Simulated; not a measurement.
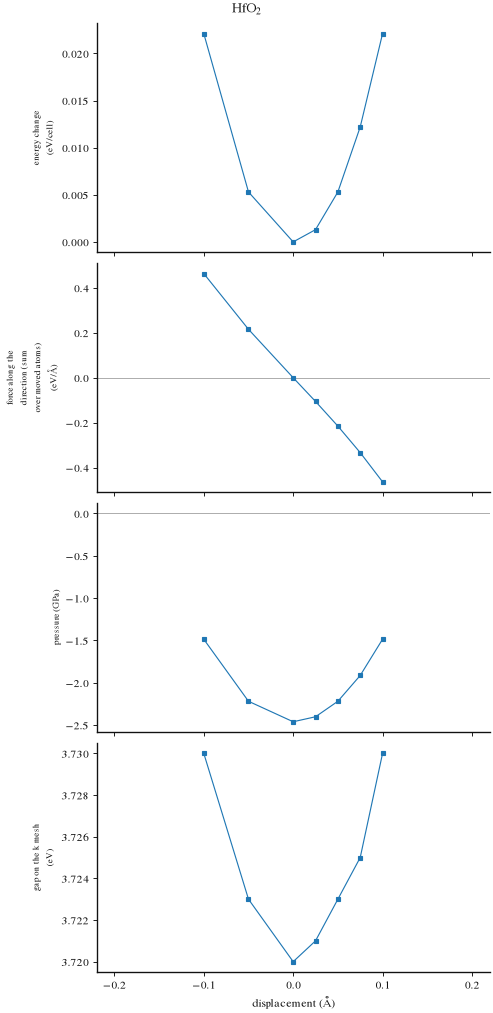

The picture above shows the energy change, force along the direction (sum over moved atoms), pressure and gap on the k mesh against displacement for HfO₂, space group Fm-3m (No. 225).

Starting cell:
```
CELL_PARAMETERS angstrom
0.00000 2.55750 2.55750
2.55750 0.00000 2.55750
2.55750 2.55750 0.00000
ATOMIC_POSITIONS crystal
Hf 0.00000 0.00000 0.00000
O 0.25000 0.25000 0.25000
O 0.75000 0.75000 0.75000
```

Calculation: all atoms of one element of a crystal moved along a line, all else fixed, by plane-wave density functional theory with PAW datasets, free energies less that of the undisturbed cell, pressure positive in compression; scalar-relativistic. Level: PBE, no spin polarisation.

```
       setting                              value
   wave cutoff                             420 eV
        k mesh                              8×8×8
   occupations                           Gaussian
smearing width                            0.05 eV
       k shift             (0, 0, 0) (mesh steps)
         start                           as given
 moved element                                 Hf
     direction  (1, 0, 0) (Cartesian unit vector)
```

The points at displacement −0.15, −0.05, 0.1 and 0.2 follow from computed ones by symmetry.

The points at displacement −0.200 Å, −0.150 Å, 0.125 Å, 0.150 Å, 0.175 Å and 0.200 Å are left out of the plot. What values does the calculation give there?

```tsv
displacement (Å)	energy change (eV/cell)	force along the direction (sum over moved atoms) (eV/Å)	pressure (GPa)	gap on the k mesh (eV)
-0.200	0.1002	1.15	1.473	3.769
-0.150	0.0527	0.77	-0.258	3.745
0.125	0.0355	-0.61	-0.935	3.736
0.150	0.0527	-0.77	-0.258	3.745
0.175	0.0741	-0.95	0.544	3.756
0.200	0.1002	-1.15	1.473	3.769
```

Note: reference crystal is not relaxed.

Timing: 9 of the runs behind this (PBE single point; inputs of 3 atoms) took 1.4 to 12 s of wall time each (median 7.5 s), on one thread of Intel Xeon Platinum 8259CL (Skylake/Cascade Lake) or Intel Xeon at 2.5 GHz (Skylake/Cascade Lake). Launch command: `dft run input.yaml --threads 1 --pin off --max-ram 2560MiB --backend cpu --events-out ev --progress --plain --runs-dir out`. The hosts were shared with other jobs. The program was a development build.
